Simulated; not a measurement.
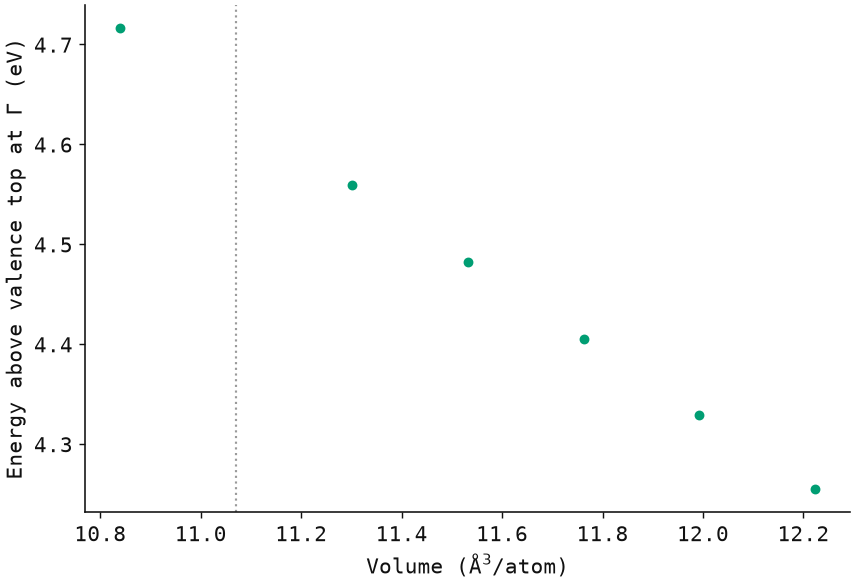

Lowest conduction level at Γ, counted from the valence-band top at Γ. One run is left out (dotted line).

System: monoclinic HfO2, space group P2_1/c (No. 14), 12 atoms in the cell. The cell is scaled at fixed shape and fractional positions. At 11.53 Å³/atom, a = 5.12 Å, b = 5.19 Å, c = 5.28 Å, α = 90.00°, β = 99.35°, γ = 90.00°. rPW86-PBE+rVV10, built-in PAW, no spin polarisation, no spin-orbit coupling, 5×5×5 k mesh, 420 eV cutoff, Fermi-Dirac smearing of 0.05 eV.

```csv
volume,Γ (eV)
10.84 Å³/atom,4.72
11.30 Å³/atom,4.56
11.53 Å³/atom,4.48
11.76 Å³/atom,4.41
11.99 Å³/atom,4.33
12.22 Å³/atom,4.25
```

### Fill in the row for 11.07 Å³/atom.

A fit through the other points against the logarithm of the volume gives 4.64 eV at Γ (a straight line). The run itself gives 4.64 eV, within 0.01 eV of the estimate.

The smallest gap over all k points computed is 4.39, 4.32, 4.24, 4.17, 4.10, 4.03 and 3.96 eV in turn; it lies up to 0.33 eV under the lowest value plotted. Spin-orbit coupling is left out, which matters for Hf. The PAW data sets were made with another functional. LDA, GGA and most meta-GGA functionals understate gaps. A mesh with an odd division misses points of the zone boundary, where a smaller gap can lie.

Cost: 7 timed runs behind this (inputs of 12 atoms) needed 20 to 28 s of wall time each (median 21 s), on 2 threads of Arm Neoverse V2. Launch command: `dft run input.yaml --threads 2 --pin off --max-ram 5120MiB --backend cpu --events-out ev --progress --plain --runs-dir out`. The hosts were shared with other jobs. The program was a development build.
